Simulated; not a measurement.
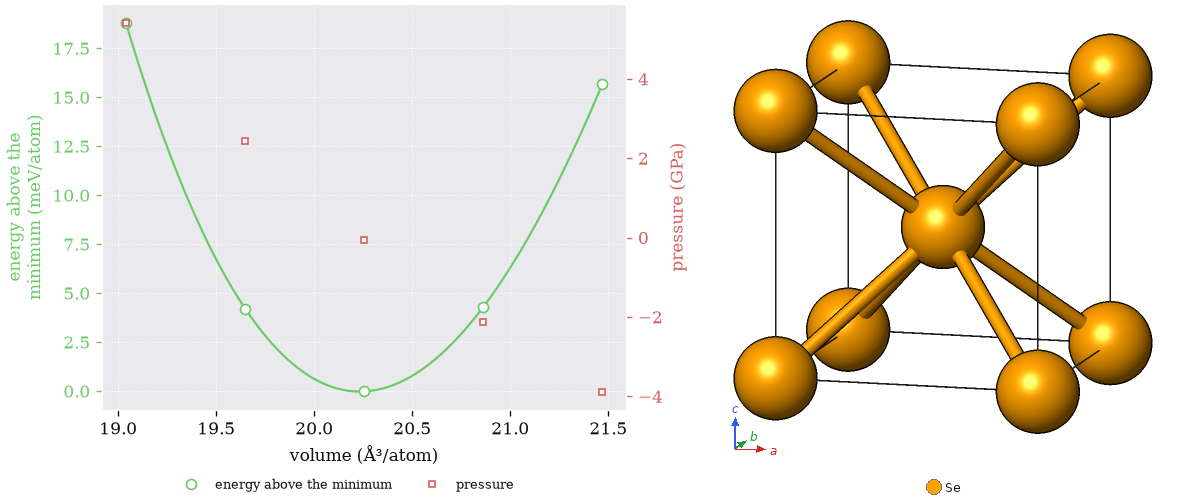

The plot gives the computed energy above the minimum and pressure against volume for Se, space group Im-3m (No. 229). The conventional cell is drawn beside the plot.

Structure:
```yaml
crystal:
  lattice:
    - [-1.71719, 1.71719, 1.71719]
    - [1.71719, -1.71719, 1.71719]
    - [1.71719, 1.71719, -1.71719]
  atoms:
    - { symbol: Se, position: [0.00000, 0.00000, 0.00000] }
```

Computed with an electronic-structure code: third-order Birch-Murnaghan fit to density functional energies at scaled volumes of the given relaxed cell, shape and atoms relaxed at each volume (as far as symmetry leaves them free); energies count from the fitted minimum; plane waves with PAW datasets, Γ-centred k mesh. Level: r2SCAN, no spin polarisation.

| setting | value |
| --- | --- |
| wave cutoff | 500 eV |
| k mesh | 18×18×18 |
| occupations | Gaussian |
| smearing width | 0.1 eV |

> What equilibrium volume and bulk modulus follow from the curve?

A third-order Birch–Murnaghan fit gives V0 = 20.23 Å³/atom, B0 = 75.4 GPa and B′ = 5.3.

> How does the pressure vary with volume?

It falls from 5.42 GPa at volume 19.039 Å³/atom to −3.88 GPa at 21.470 Å³/atom, and changes sign near 20.24 Å³/atom.

The computed values:

```json
{"volume (Å³/atom)": "19.039", "energy above the minimum (meV/atom)": "18.8", "pressure (GPa)": "5.42"}
{"volume (Å³/atom)": "19.647", "energy above the minimum (meV/atom)": "4.2", "pressure (GPa)": "2.44"}
{"volume (Å³/atom)": "20.254", "energy above the minimum (meV/atom)": "0.0", "pressure (GPa)": "-0.05"}
{"volume (Å³/atom)": "20.862", "energy above the minimum (meV/atom)": "4.3", "pressure (GPa)": "-2.12"}
{"volume (Å³/atom)": "21.470", "energy above the minimum (meV/atom)": "15.7", "pressure (GPa)": "-3.88"}
```

Wall times, where recorded: r2SCAN single point (3 runs), 5.9 to 8 s each; r2SCAN cell relaxation, 27 s. They ran on one thread of Arm Neoverse V1. Launch command: `dft run input.yaml --threads 1 --pin off --max-ram 2560MiB --backend cpu --events-out ev --progress --plain --runs-dir out`. Each time covers all that its run computed. The hosts were shared, and the program was a development build.
